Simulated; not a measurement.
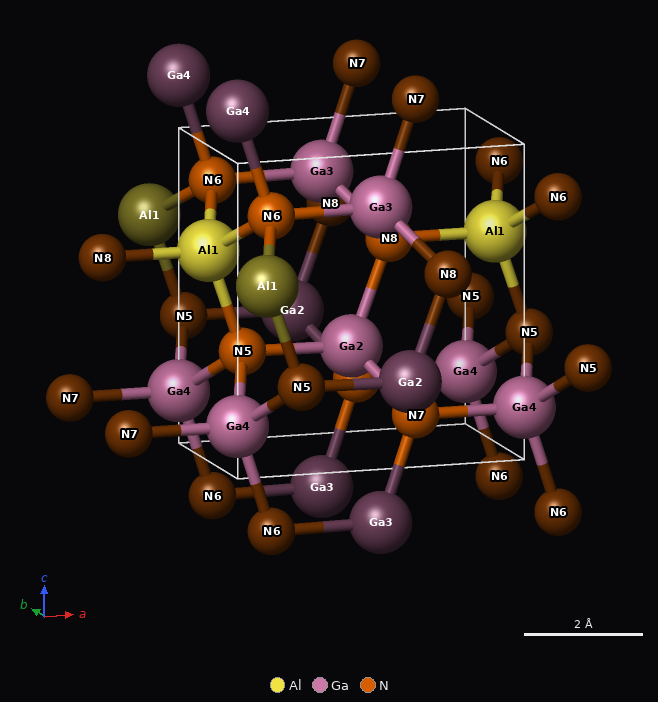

The structure as given in the input (ball-and-stick view of the cell of the calculation, seen slightly off an axis; neighbours outside the cell are drawn fainter; atoms are numbered from 1 in the order of the input).

**Single-point calculation of AlGa3N4**

The run: single-point calculation of AlGa3N4 (8 atoms in the cell). Method and program: DFT, PBEsol, plane waves, PAW, no spin polarisation.

The structure derives from a Materials Project entry. Figures and captions count atoms from 1; the log counts them from 0 in places.

What the program printed:
```
Engine: dft, x86_64-unknown-linux-gnu
Pseudopotentials: kind: paw
Pseudopotential: Al, paw, valence charge 3, recommended cutoff 420 eV (normal), Al.paw
Pseudopotential: Ga, paw, valence charge 13, recommended cutoff 420 eV (normal), Ga.paw
Pseudopotential: N, paw, valence charge 5, recommended cutoff 420 eV (normal), N.paw
Functional definition: PBEsol
  exchange = pbesol_x
  correlation = pbesol_c
Crystal: 8 atoms, lattice volume = 89.165 Å³
Basis set: ecut = 499.3289376138798 eV, 2239 PW (Γ), exchange–correlation on 80×48×80 points (8 copies of the dense FFT grid, shifted against one another)
Bands: 39, of which v1, the nominal top of the filled ones, is band 31 counted from 1 (30 counted from 0)
Symmetry: 2 space group operations
Space group: Pm (ITA 6), of the structure as read, at distance tolerance 4.5e-5 Å
k-points: 100 of 288 (time reversal used)
Non-local potential: Al, projectors of the file, l = 0: 2, l = 1: 2, l = 2: 1
Non-local potential: Ga, projectors of the file, l = 0: 2, l = 1: 2, l = 2: 3, l = 3: 1
Non-local potential: N, projectors of the file, l = 0: 2, l = 1: 2, l = 2: 1
PAW form: soft (Blöchl's): semilocal exchange-correlation on the pseudo side does not see the compensation charge
PAW frozen core: Al, regenerated for the run's functional, and the local potential with it (the file was generated under x = pbe(κ = 0.804, μ = 0.2195149727645171), c = pbe(β = 0.06672455060314922))
PAW frozen core: Ga, regenerated for the run's functional, and the local potential with it (the file was generated under x = pbe(κ = 0.804, μ = 0.2195149727645171), c = pbe(β = 0.06672455060314922))
PAW frozen core: N, regenerated for the run's functional, and the local potential with it (the file was generated under x = pbe(κ = 0.804, μ = 0.2195149727645171), c = pbe(β = 0.06672455060314922))
PAW one-centre angular grid: Al, 110 points (default); XC on 64 Gauss nodes
PAW one-centre angular grid: Ga, 590 points (default); XC on 64 Gauss nodes
PAW one-centre angular grid: N, 110 points (default); XC on 64 Gauss nodes
Initial density: superposition of atomic densities (chi_scale 0.3, normalization cell, long waves kept (reshape's long-wave potential 0.31 eV rms))
Initial wavefunctions: pseudopotential atomic-orbital guess
Functional: x = pbesol(κ = 0.804, μ = 0.12345679012345678), c = pbesol(β = 0.046)
SCF iter   1: F=—  HF=-13280.094919 eV  |F-HF|=—  |Δ(HF+E_count)|=         —  Δρ=1.37e-1  dr2=1.32e1  ethr=3.10e-3  ⟨swp⟩=6.2  Hψ=16248  notcnv=0
preconditioner: auto → Resta (q_TF=auto, 2.568 Å⁻¹)  ε∞=3.7  [insulator: Δε(μ)=2.048 eV  Ē_g=18.783 eV  σ=0.020 eV  W_gap=1.00  n_scr=22 (ndim 8)  ℏωp=31.0 eV  f_vac=0.000  D(μ)=0.00/eV (n_scr^D=0)  ε∞_Penn≈3.7]
SCF iter   2: F=—  HF=-13275.641853 eV  |F-HF|=—  |Δ(HF+E_count)|=    4.45e0  Δρ=4.54e-2  dr2=1.73e0  ethr=3.10e-3  ⟨swp⟩=3.1  Hψ=8811  notcnv=0  defer=297
SCF iter   3: F=—  HF=-13274.658816 eV  |F-HF|=—  |Δ(HF+E_count)|=   9.83e-1  Δρ=2.36e-2  dr2=4.91e-1  ethr=2.78e-3  ⟨swp⟩=2.2  Hψ=7151  notcnv=0  defer=297
SCF iter   4: F=—  HF=-13274.476332 eV  |F-HF|=—  |Δ(HF+E_count)|=   1.82e-1  Δρ=7.04e-3  dr2=2.28e-2  ethr=7.91e-4  ⟨swp⟩=2.9  Hψ=7545  notcnv=0  defer=297
SCF iter   5: F=—  HF=-13274.496754 eV  |F-HF|=—  |Δ(HF+E_count)|=   2.04e-2  Δρ=2.50e-3  dr2=6.71e-3  ethr=3.67e-5  ⟨swp⟩=2.9  Hψ=7663  notcnv=0  defer=201
automatic band count: iteration 5 solves 38 bands in place of 39: the levels show a gap, and the empty bands left out lie too high to hold charge; the band table lists the bands solved (type scf.n_extra_bands for more)
SCF iter   6: F=—  HF=-13274.493522 eV  |F-HF|=—  |Δ(HF+E_count)|=   3.23e-3  Δρ=5.31e-4  dr2=1.84e-4  ethr=1.08e-5  ⟨swp⟩=2.2  Hψ=7241  notcnv=0  defer=204
SCF iter   7: F=—  HF=-13274.493713 eV  |F-HF|=—  |Δ(HF+E_count)|=   1.91e-4  Δρ=2.78e-4  dr2=6.51e-5  ethr=2.97e-7  ⟨swp⟩=2.0  Hψ=6705  notcnv=0  defer=204
SCF iter   8: F=—  HF=-13274.493803 eV  |F-HF|=—  |Δ(HF+E_count)|=   9.03e-5  Δρ=1.12e-4  dr2=1.23e-5  ethr=1.05e-7  ⟨swp⟩=2.0  Hψ=6754  notcnv=0  defer=204
SCF iter   9: F=—  HF=-13274.493804 eV  |F-HF|=—  |Δ(HF+E_count)|=   7.81e-7  Δρ=1.95e-5  dr2=3.42e-7  ethr=1.98e-8  ⟨swp⟩=2.2  Hψ=5879  notcnv=0  defer=204
SCF iter  10: F=—  HF=-13274.493804 eV  |F-HF|=—  |Δ(HF+E_count)|=   2.67e-7  Δρ=1.20e-5  dr2=9.59e-8  ethr=1.61e-10  ⟨swp⟩=10.6  Hψ=18859  notcnv=0
SCF iter  11: F=-13274.493804 eV  HF=-13274.493804 eV  |F-HF|=5.30e-9  |Δ(HF+E_count)|=   8.30e-8  Δρ=3.68e-6  dr2=1.01e-8  ethr=1.55e-10  ⟨swp⟩=4.3  Hψ=13997  notcnv=0
SCF 1 converged in 11 iterations: F = -13274.493804 eV  dr2 = 1.01e-8
  greatest PAW one-centre occupation: 0.995 electrons in one spin orbital (limit 2), on the Ga atom at site 3 (counted from 0), in its partial waves of l = 2
```

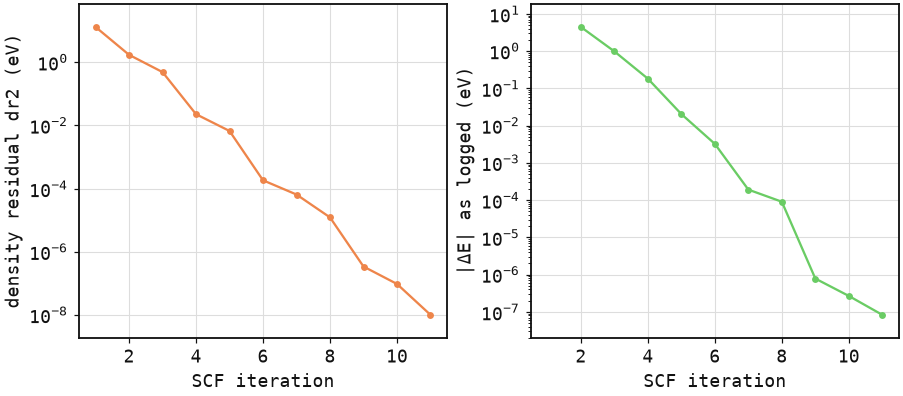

Convergence of the self-consistent field: density residual dr2 and size of the energy change against the SCF iteration. The residual falls at every step.

```
SCF converged after 11 iterations
Free energy (F): -13274.493804 eV
Harris-Foulkes:  -13274.493804 eV  (|F-HF|=5.30e-9)
Internal energy: -13274.493804 eV  (E = F + TS)
E sigma→0 (E₀):  -13274.493804 eV
Fermi energy:    10.198498 eV
--- Per-component energies (eV) ---
  E_band       = -18.482243
  E_kinetic    = 898.298241
  E_local      = -6610.412360  (includes V_loc(G=0)·N_el)
  E_nonlocal   = 1483.620396
  E_hartree    = 3027.712804
  E_xc         = -483.601361
  E_vxc        = -508.863978  (∫ρ·V_xc dr)
  E_paw        = -6806.717822  (= ΣΔE_a)
  E_vpaw       = -1336.553443  (= ΣTr[D̂ρ^β])
  E_aug_tail   = -0.000052  (compensation charges beyond the density's cutoff)
  E_ewald      = -4786.114117
  E_core_change = 2.720468  (= ΣΔE_core)
  E_smearing   = -0.000000  (= −TS)
  E_closure    = 0.000000  (closes the sum)
  Σ components = -13274.493804   (vs F -13274.493804, Δ=0.00e0)
--- Forces (eV/Å), atoms counted from 1 ---
  atom   1  Al     0.00309459     0.00000000     0.00073150
  atom   2  Ga     0.00190699     0.00000000     0.00245622
  atom   3  Ga     0.00302804     0.00000000    -0.00066593
  atom   4  Ga    -0.00464610     0.00000000    -0.00053823
  atom   5  N     -0.00057115    -0.00000000     0.00006593
  atom   6  N     -0.00162386    -0.00000000     0.00047344
  atom   7  N      0.00232348     0.00000000    -0.00104382
  atom   8  N     -0.00350265     0.00000000    -0.00148957
  max |Σ_I F_I| component: 1.05e-5 eV/Å
--- Stress (GPa, compression-positive) ---
       -0.009023       0.000000      -0.003298
        0.000000      -0.014662       0.000000
       -0.003272       0.000000      -0.033164
  P = ⅓ Tr σ = -0.0189 GPa (-0.189 kbar)
--- Band table (eV; the first three rows and the last of 100) ---
  k-point 0: bands = ["-6.7965", "-5.8746", "-5.6702", "-5.4100", "-4.2928", "-4.2917", "-4.2784", "-4.2318", "-4.1896", "-4.1399", "-4.1340", "-4.0937", "-4.0390", "-3.9903", "-3.9853", "-3.9340", "-3.0846", "-2.9517", "-2.4003", "2.0857", "2.7458", "4.0028", "4.9595", "6.3941", "6.8389", "7.8946", "7.9824", "8.1621", "8.9333", "8.9893", "9.0180", "11.3790", "13.6347", "14.1879", "14.7305", "15.4128", "18.0319", "18.5736"]
  k-point 1: bands = ["-6.7236", "-5.8971", "-5.6765", "-5.4203", "-4.2916", "-4.2845", "-4.2632", "-4.2273", "-4.1858", "-4.1412", "-4.1383", "-4.0940", "-4.0425", "-4.0009", "-3.9906", "-3.9382", "-3.3579", "-2.8924", "-2.3290", "2.1936", "2.9715", "4.1852", "4.7411", "6.4808", "7.1834", "7.5041", "7.8092", "8.1696", "8.4121", "8.8888", "8.9631", "11.9002", "14.0039", "14.2670", "14.8649", "15.4824", "17.8673", "18.3466"]
  k-point 2: bands = ["-6.5252", "-6.0076", "-5.6793", "-5.4406", "-4.2866", "-4.2701", "-4.2171", "-4.2096", "-4.1809", "-4.1477", "-4.1403", "-4.0939", "-4.0523", "-4.0234", "-4.0040", "-3.9439", "-3.7566", "-2.7812", "-2.3503", "2.4971", "3.3798", "4.1676", "5.1805", "6.4038", "6.7243", "7.3606", "7.5099", "7.8060", "8.2860", "8.7026", "8.8122", "12.8189", "14.1616", "14.7778", "15.1965", "15.8749", "17.2524", "17.8713"]
  k-point 99: bands = ["-5.8260", "-5.6568", "-5.5716", "-5.1939", "-4.2745", "-4.2457", "-4.1688", "-4.1649", "-4.1280", "-4.1184", "-4.0794", "-4.0396", "-4.0261", "-3.9554", "-3.9445", "-3.1949", "-2.7473", "-2.6571", "-2.5501", "2.3051", "2.4299", "2.4730", "3.1992", "6.9466", "7.0570", "7.1616", "7.1773", "7.2514", "7.2817", "7.3584", "7.3765", "13.3350", "13.4157", "13.4857", "13.8863", "16.2123", "16.8524", "17.0390"]
```

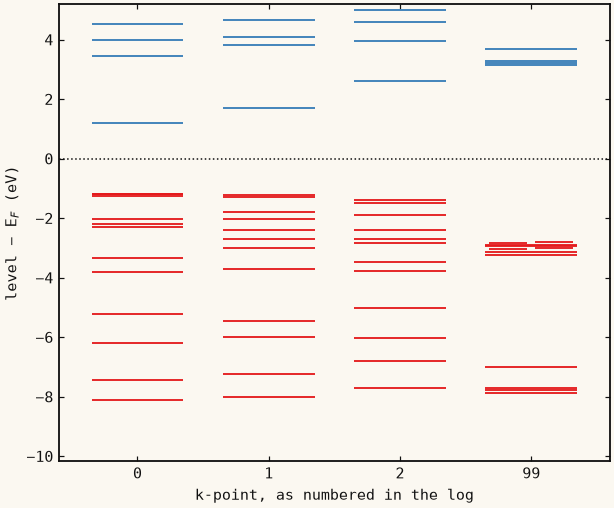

Kohn–Sham levels near the Fermi level (dotted) at the few k-points that the log prints; levels within 0.02 eV of each other stand side by side. Among these points the highest filled and lowest empty levels are 2.36 eV apart, which is the gap on the mesh.

This output came from the following input.

Input:
```yaml
crystal:
  lattice:
    - [5.1423511994, 0.0, 0.0001215027]
    - [0.0, 3.1649848006, 0.0]
    - [-0.0035856898, 0.0, 5.4784941377]
  atoms:
    - { symbol: Al, position: [0.0006034227, 0.5, 0.6673576245] }
    - { symbol: Ga, position: [0.499116703, 0.5, 0.3349195796] }
    - { symbol: Ga, position: [0.4990273845, 0.0, 0.8315570005] }
    - { symbol: Ga, position: [0.9998617813, 0.0, 0.1661805284] }
    - { symbol: "N", position: [0.1196687538, 0.5, 0.3400974154] }
    - { symbol: "N", position: [0.1176459792, 0.0, 0.8263760592] }
    - { symbol: "N", position: [0.6204436392, 0.0, 0.1662162869] }
    - { symbol: "N", position: [0.6312323464, 0.5, 0.6672965055] }
basis:
  ecutwfc: "36.7 Ry"
kpoints:
  mp_grid: { grid: [6, 8, 6] }
hamiltonian:
  xc: pbesol
scf:
  occupations: { method: gaussian, width: 0.02 }
  lower_state_search: light
  initial_density: { chi_scale: 0.3 }
output:
  forces: true
  eigenvalues: true
  stress: true
```

Launch command:
```bash
dft run input.yaml --threads 2 --pin off --max-ram 5120MiB --backend cpu --events-out ev --progress --plain --runs-dir out
```

Key numbers:

```tsv
quantity	value
outcome	converged
space group (tolerance 0.01 Å)	Pm (6)
electrons treated	62
free energy	−13274.4938 eV
Fermi energy	10.198 eV
gap on the k-point mesh	2.36 eV
pressure	−0.02 GPa
largest force (length of the vector)	0.005 eV/Å
hardware	2 threads of AMD EPYC (Zen 3), 64 GiB of memory available, shared host
wall time	20 s (CPU time 39 s)
peak memory	0.61 GiB
```

Settings noted for this run: basis.ecutwfc set to 36.7 Ry (from 420); scf.lower_state_search set to light; scf.initial_density.chi_scale set to 0.3.
